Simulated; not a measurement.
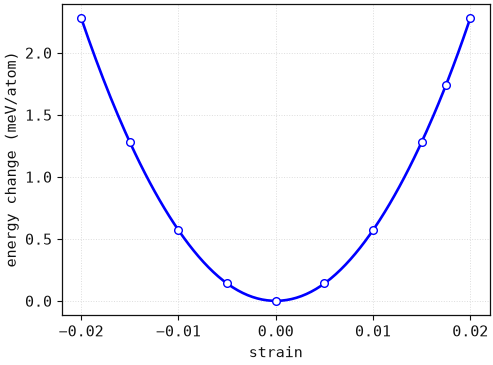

Plotted: energy change against strain for SiC, space group P6_3mc (No. 186).

Starting cell:
```xyz
4
Lattice="3.0752 0.0000 0.0000 -1.5376 2.6632 0.0000 0.0000 0.0000 5.0482" Properties=species:S:1:pos:R:3 pbc="T T T"
Si    0.0000    1.7755    0.0232
Si    1.5376    0.8877    2.5473
C     0.0000    1.7755    1.9203
C     1.5376    0.8877    4.4444
```

Calculation: homogeneous strain of a crystal along one Voigt pattern with engineering shear, fractional coordinates fixed, by plane-wave density functional theory with PAW datasets, free energies less that of the undisturbed cell, pressure positive in compression; scalar-relativistic. Level: r2SCAN, no spin polarisation.

- wave cutoff: 500 eV
- k mesh: 12×12×6
- occupations: Gaussian
- smearing width: 0.05 eV
- k shift: (0, 0, 0) (mesh steps)
- start: relaxed
- strain pattern: (0, 0, 0, 0, 1, 0) (xx yy zz yz xz xy with engineering shear)

The points at strain −0.015, −0.005, 0.01 and 0.02 follow from computed ones by symmetry.

From this curve and the settings, what does the calculation give for the tensile stress summed over the strain pattern, pressure and gap on the k mesh at the same points?

The tensile stress summed over the strain pattern rises from −3.531 GPa at strain −0.0200 to 3.531 GPa at 0.0200, and changes sign near 0.0000. The pressure goes from 0.057 GPa at strain −0.0200 to 0.057 GPa at 0.0200, not monotonically, with a low of 0.023 GPa at 0.0000. The gap on the k mesh stays open and runs from 2.624 eV at strain −0.0200 to 2.624 eV at 0.0200, with its largest value, 2.651 eV, at 0.0000.

| strain | tensile stress summed over the strain pattern (GPa) | pressure (GPa) | gap on the k mesh (eV) |
| --- | --- | --- | --- |
| −0.0200 | −3.531 | 0.057 | 2.624 |
| −0.0150 | −2.649 | 0.042 | 2.635 |
| −0.0100 | −1.766 | 0.032 | 2.643 |
| −0.0050 | −0.883 | 0.025 | 2.649 |
| 0.0000 | 0.000 | 0.023 | 2.651 |
| 0.0050 | 0.883 | 0.025 | 2.649 |
| 0.0100 | 1.766 | 0.032 | 2.643 |
| 0.0150 | 2.649 | 0.042 | 2.635 |
| 0.0175 | 3.090 | 0.049 | 2.630 |
| 0.0200 | 3.531 | 0.057 | 2.624 |

Cost: 6 of the runs behind this (r2SCAN single point; inputs of 4 atoms) needed 16 to 45 s of wall time each (median 42 s), on one thread of Intel Xeon at 2.5 GHz (Skylake/Cascade Lake). Launch command: `dft run input.yaml --threads 1 --pin off --max-ram 2560MiB --backend cpu --events-out ev --progress --plain --runs-dir out`. The hosts were shared, and the program was a development build.
